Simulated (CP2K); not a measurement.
# Na2S: 6 runs along one coordinate

System: Na2S (3 atoms in the cell).
Method: Kohn-Sham DFT of a periodic cell, PBE, GTH-PBE with UZH-TZVP basis, no spin polarisation (CP2K 2026.2).

The 6 runs differ only in the geometry, by an even scaling of the cell at fixed fractional positions. The structure derives from an entry of the Crystallography Open Database.

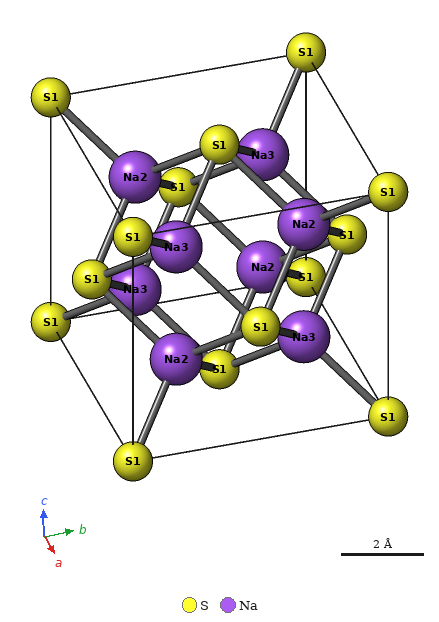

Figure 1. The structure of run 4 (ball-and-stick view of the cell 4 times as large as that of the calculation, set on its symmetry axes, seen at an oblique angle; atoms are numbered from 1 in the order of the input).

**Input of run 4**
```
&GLOBAL
  PROJECT na2s_eos
  RUN_TYPE ENERGY_FORCE
  PRINT_LEVEL LOW
&END GLOBAL
&FORCE_EVAL
  METHOD QS
  STRESS_TENSOR ANALYTICAL
  &DFT
    BASIS_SET_FILE_NAME BASIS_MOLOPT_UZH
    POTENTIAL_FILE_NAME POTENTIAL_UZH
    WFN_RESTART_FILE_NAME previous-RESTART.kp
    &MGRID
      CUTOFF 1350
      REL_CUTOFF 60
      NGRIDS 5
    &END MGRID
    &QS
      METHOD GPW
      EPS_DEFAULT 1.0E-10
    &END QS
    &KPOINTS
      SCHEME MONKHORST-PACK 7 7 7
      GAMMA_CENTERED T
      SYMMETRY T
      SYMMETRY_BACKEND SPGLIB
    &END KPOINTS
    &SCF
      SCF_GUESS RESTART
      EPS_SCF 1.0E-6
      MAX_SCF 100
      ADDED_MOS 12
      CHOLESKY OFF
      EPS_EIGVAL 1.0E-7
      &DIAGONALIZATION ON
        ALGORITHM STANDARD
      &END DIAGONALIZATION
      &MIXING ON
        METHOD BROYDEN_MIXING
        ALPHA 0.4
        BETA 1.5
        NBUFFER 8
      &END MIXING
      &SMEAR ON
        METHOD FERMI_DIRAC
        ELECTRONIC_TEMPERATURE [K] 580.226
      &END SMEAR
    &END SCF
    &XC
      &XC_FUNCTIONAL PBE
      &END XC_FUNCTIONAL
    &END XC
    &PRINT
      &KPOINTS ON
      &END KPOINTS
      &MULLIKEN ON
      &END MULLIKEN
      &MO ON
        ENERGIES T
        OCCUPATION_NUMBERS T
        &EACH
          QS_SCF 0
        &END EACH
        ADD_LAST NUMERIC
      &END MO
    &END PRINT
  &END DFT
  &SUBSYS
    &CELL
      A 4.6600874541 0.0000000000 0.0000000000
      B 2.3300437271 4.0357541191 0.0000000000
      C 2.3300437271 1.3452513730 3.8049454731
      PERIODIC XYZ
    &END CELL
    &COORD
      S   0.0000000000 0.0000000000 0.0000000000
      Na  6.9901311812 4.0357541191 2.8537091048
      Na  2.3300437271 1.3452513730 0.9512363683
    &END COORD
    &KIND S
      BASIS_SET TZVP-MOLOPT-PBE-GTH-q6
      POTENTIAL GTH-PBE-q6
    &END KIND
    &KIND Na
      BASIS_SET TZVP-MOLOPT-PBE-GTH-q9
      POTENTIAL GTH-PBE-q9
    &END KIND
    &PRINT
      &ATOMIC_COORDINATES ON
      &END ATOMIC_COORDINATES
      &CELL ON
      &END CELL
    &END PRINT
  &END SUBSYS
  &PRINT
    &FORCES ON
    &END FORCES
    &STRESS_TENSOR ON
    &END STRESS_TENSOR
  &END PRINT
&END FORCE_EVAL
```

Command:
```bash
OMP_NUM_THREADS=1 cp2k.psmp -i na2s_eos.inp -o na2s_eos.out
```

Run 5 differs from it as follows:
```diff
-      A 4.6600874541 0.0000000000 0.0000000000
-      B 2.3300437271 4.0357541191 0.0000000000
-      C 2.3300437271 1.3452513730 3.8049454731
+      A 4.6903486102 0.0000000000 0.0000000000
+      B 2.3451743051 4.0619610490 0.0000000000
+      C 2.3451743051 1.3539870163 3.8296536036
-      Na  6.9901311812 4.0357541191 2.8537091048
-      Na  2.3300437271 1.3452513730 0.9512363683
+      Na  7.0355229153 4.0619610490 2.8722402027
+      Na  2.3451743051 1.3539870163 0.9574134009
```

**Results, with one run withheld**

```csv
run,volume per atom (Å³),"free energy per atom, from the lowest run given (meV)",pressure (GPa),gap on the mesh (eV)
1,21.982,16.56,2.89,2.63
2,22.450,9.31,2.09,2.56
3,22.918,4.27,1.37,2.49
4,23.853,0.00,0.14,2.36
5,24.321,?,?,?
6,24.789,2.25,−0.87,2.23
```

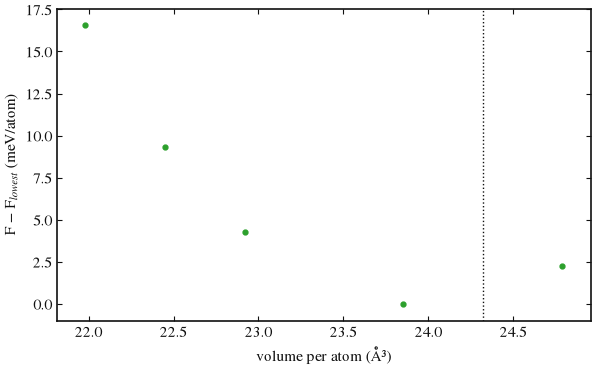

Figure 2. Free energy per atom of the runs given; the dotted line marks run 5.

What should run 5 give?

A cubic polynomial in V^(−2/3) (the Birch–Murnaghan form), fitted to the 5 runs given, misses them by under 0.01 meV per atom. With x = V^(−2/3) − 0.12307 Å⁻², it reads F = 2.4527 + 1803.9 x + 3.2594e+05 x² + 2.8562e+05 x³ (meV per atom). At run 5 it gives 0.39 meV per atom, and the run itself gives 0.39. The slope of the fit gives a pressure −dF/dV of −0.39 GPa there, and the run prints −0.39 GPa. The fit has its minimum at 23.969 Å³ per atom, where V d²F/dV² gives 27.8 GPa: the bulk modulus at this level, since symmetry fixes the shape and the positions. The gap on the mesh goes, without turning, from 2.63 eV in run 1 to 2.23 eV in run 6; run 5 has 2.29 eV. These are gaps of this functional on this mesh, which can miss the band edges; they aren't the measured gap.

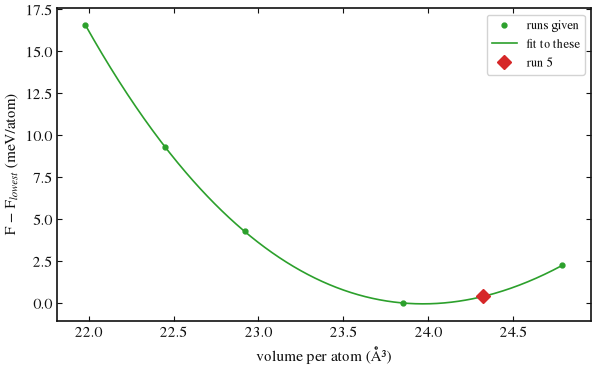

Figure 3. The fit and the withheld run.

**Some lines of the output (run 5)**
```
[...]
 CELL| Volume [angstrom^3]:                                            72.962612
 CELL_REF| Volume [angstrom^3]:                                        72.962612
                        Smear method:                                FERMI_DIRAC
  Step     Update method      Time    Convergence         Total energy    Change
  Fermi energy:                                                 0.08458442869383
  Total energy:                                              -106.17799850420511
  Total energy (extrapolated to T->0):                       -106.17799850420468
 MO| E(Fermi):            0.084584 a.u.          2.301659 eV
```

Timing: 6 timed runs behind this (PBE single point; inputs of 3 atoms) took 37 to 41 s of wall time each (median 39 s), on one thread of Intel Xeon Platinum 8488C (Sapphire Rapids). The hosts were shared, so the times are rough.
